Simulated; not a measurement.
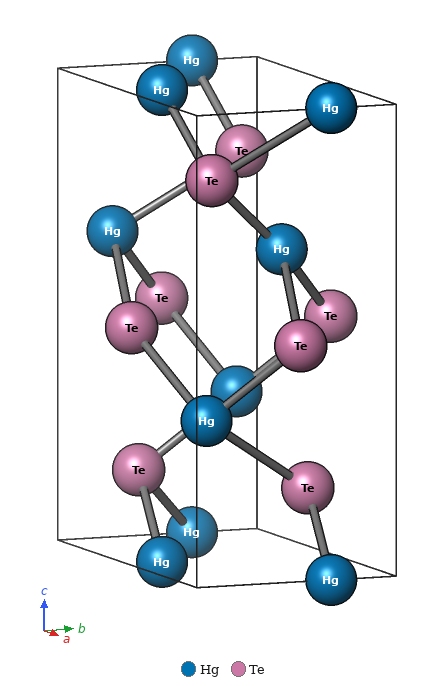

The crystal in a ball-and-stick representation, seen slightly off an axis. Thin lines show the conventional unit cell, with boundary atoms drawn in all their periodic places.

HgTe, space group C2 (No. 5), a = 7.90 Å, b = 4.65 Å, c = 10.29 Å, α = 90.00°, β = 90.00°, γ = 90.00°.

Calculation details: unnamed code, DFT, PBE, plane waves, PAW; plane-wave cutoff 420 eV, k-points about 0.26 Å⁻¹ apart, Fermi-Dirac smearing of 0.02 eV, no spin polarisation.

Question: How large a gap does the method give, if there is one?

Answer: A semiconductor at this level, with a gap of 0.60 eV, indirect; the smallest direct gap is 0.77 eV.

Question: State the hydrostatic pressure.

Answer: The computed pressure is 1.9 GPa (compressed: it would expand).

Source of the structure: a structure listed in the Materials Project. The cell was then strained or its atoms displaced on purpose. The program was used for an electronic-structure calculation on it.

The PBE single point behind this (6 atoms in its input) took 8.8 s (wall time) on 4 threads of Intel Xeon Platinum 8375C (Ice Lake), with a peak memory of 0.82 GiB. The host was shared, and the program was a development build.
